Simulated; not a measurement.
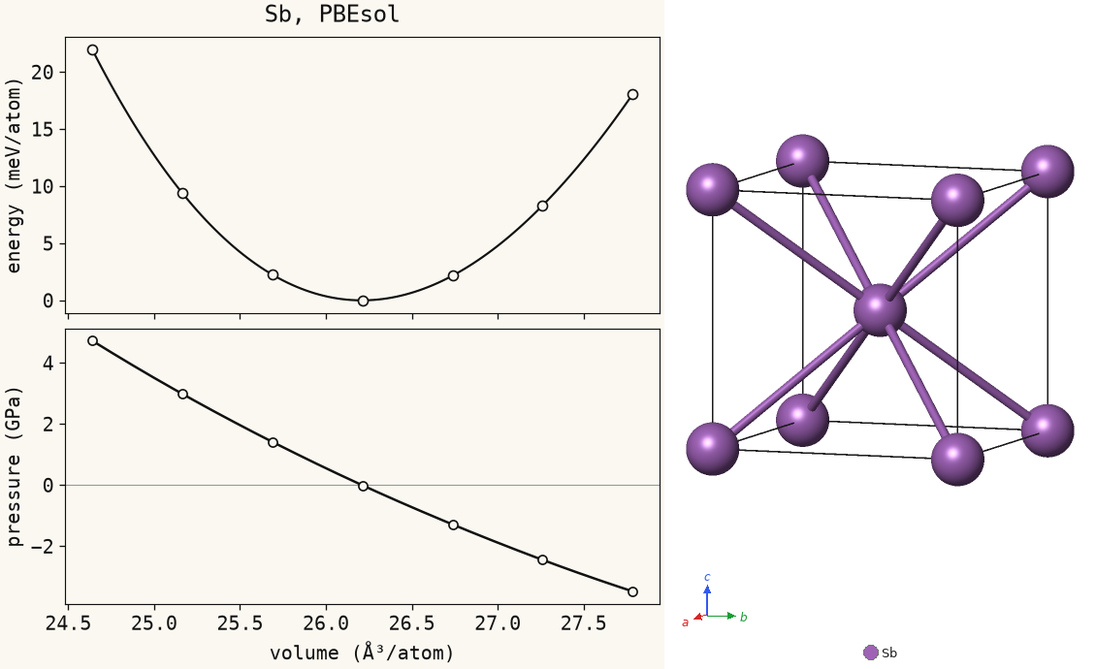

The picture above shows the energy and pressure against volume for Sb, space group Im-3m (No. 229). The conventional cell is drawn beside the plot.

Cell as given: a = 3.241 Å, b = 3.241 Å, c = 3.241 Å, α = 109.47°, β = 109.47°, γ = 109.47°; 1 atom.

How it was computed, with an electronic-structure code: plane-wave DFT, no spin polarisation; energies at scaled volumes of the given cell, shape and fractions fixed, counted from the fit's minimum, third-order Birch-Murnaghan fit. Level: PBEsol.

| setting | value |
| --- | --- |
| k mesh | 10×10×10 |
| occupations | Fermi–Dirac |
| smearing width | 0.05 eV |
| potentials | built-in PAW |
| wave cutoff | 420 eV |
| density cutoff | 1680 eV |

Tabulate the plotted points.

```tsv
volume (Å³/atom)	energy (meV/atom)	pressure (GPa)
24.64	21.93	4.72
25.16	9.37	2.98
25.69	2.25	1.41
26.21	0.00	-0.01
26.74	2.17	-1.29
27.26	8.32	-2.45
27.79	18.06	-3.48
```

Cost: a run of the PBEsol equation of state behind this took 14 s on one thread of Intel Xeon at 2.3 GHz. The host was shared, so the time is rough. The program was a development build.
